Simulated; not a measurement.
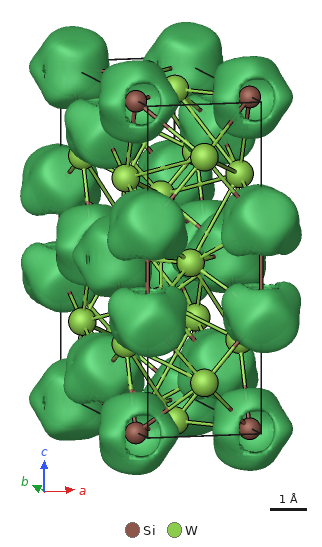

Figure 1: Si2W3. Isosurface of the ELF at 0.6 (green), seen slightly off an axis. Only the valence region is drawn (cores and ρ < 0.01 e/Å³ removed). Sticks mark near contacts.

Space group Amm2; a structure from a database of computed crystals, not necessarily the ambient phase; changed on purpose from its base cell (all Si atoms moved +0.025 Å, as atom 1 towards its neighbour atom 2 (Si) at 2.496 A); not relaxed (largest force 0.4 eV/Å).

All numbers below come from DFT PBEsol, scalar-relativistic, plane waves, PAW.

In a PAW calculation such maps are meaningful between the atoms, not at the nuclei.

```
Si W
1.0
     0.00000    0.00000    3.27491
     6.58244   -6.58244    0.00000
     6.58244    6.58244    0.00000
Si W
8 12
Direct
  0.00000 0.50000 0.13139
  0.00000 0.00000 0.63139
  0.00000 0.00000 0.36324
  0.00000 0.50000 0.86324
  0.00000 0.63408 0.49731
  0.00000 0.13408 0.99731
  0.00000 0.36592 0.49731
  0.00000 0.86592 0.99731
  0.00000 0.75000 0.25000
  0.00000 0.25000 0.75000
  0.00000 0.25000 0.25000
  0.00000 0.75000 0.75000
  0.50000 0.00000 0.15986
  0.50000 0.50000 0.65986
  0.50000 0.50000 0.34014
  0.50000 0.00000 0.84014
  0.50000 0.65986 0.00000
  0.50000 0.15986 0.50000
  0.50000 0.34014 0.00000
  0.50000 0.84014 0.50000
```

Where are the electrons localised?

The ELF exceeds this value in eight regions wrapped around Si (the valence shell of each), counted in one cell of 20 atoms. Any copies at cell faces, edges or corners count once.

Values along some short contacts:
Si–Si (2.50 Å): the ELF peaks at about 0.50 in the valence shell of Si, 1.0 Å from its nucleus, and is about 0.50 at the midpoint. Si–W (2.50 Å): the ELF peaks at about 0.65 in the valence shell of Si, 0.9 Å from its nucleus, and is about 0.40 at the midpoint.

The PBEsol single point behind this (10 atoms in its input) took 16 s of wall time on 2 threads of AMD EPYC 9R45 (Zen 5), with a peak memory of 0.81 GiB. The command was `dft run input.yaml --threads 2 --pin off --max-ram 5120MiB --backend cpu --events-out ev --progress --plain --runs-dir out`. The host was shared, and the program was a development build.
